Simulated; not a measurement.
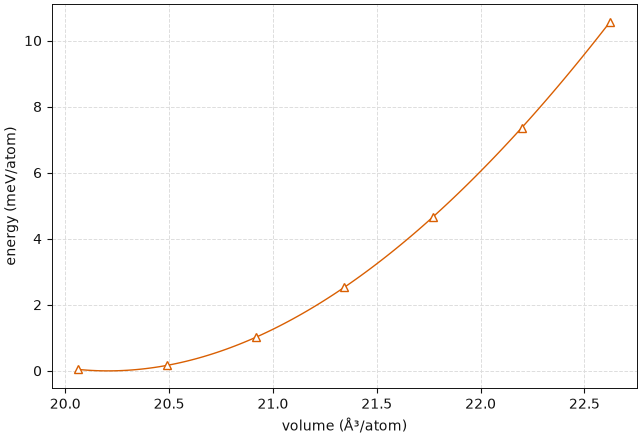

Figure. Energy against volume for Li, space group P6_3/mmc (No. 194).

A third-order Birch–Murnaghan fit gives V0 = 20.21 Å³/atom, B0 = 13.6 GPa. The energy rises from 0.04 meV/atom at volume 20.06 Å³/atom to 10.57 meV/atom at 22.62 Å³/atom.

Calculation: all-electron LAPW DFT, no spin polarisation; energies at scaled volumes of the given cell, shape and fractions fixed, counted from the fit's minimum, third-order Birch-Murnaghan fit. Level: PBE.

- k mesh: 10×10×5
- occupations: Fermi–Dirac
- smearing width: 0.05 eV
- potentials: all electron LAPW, scalar relativistic
- program settings: basis error eV/atom 0.0005

Structure:
```xyz
2
Lattice="3.1110 0.0000 0.0000 -1.5555 2.6942 0.0000 0.0000 0.0000 5.0930" Properties=species:S:1:pos:R:3 pbc="T T T"
Li    1.5555    0.8981    3.8197
Li    0.0000    1.7961    1.2732
```

Keep in mind: the atomic fractions, and in a volume scan the shape, are frozen while scaling, which makes layered, chain and framework solids too stiff.

Timing: the PBE equation of state behind this (2 atoms in its input) took 36 s of wall time on one thread of Intel Xeon at 2.5 GHz (Skylake/Cascade Lake). The host was shared, and the program was a development build.
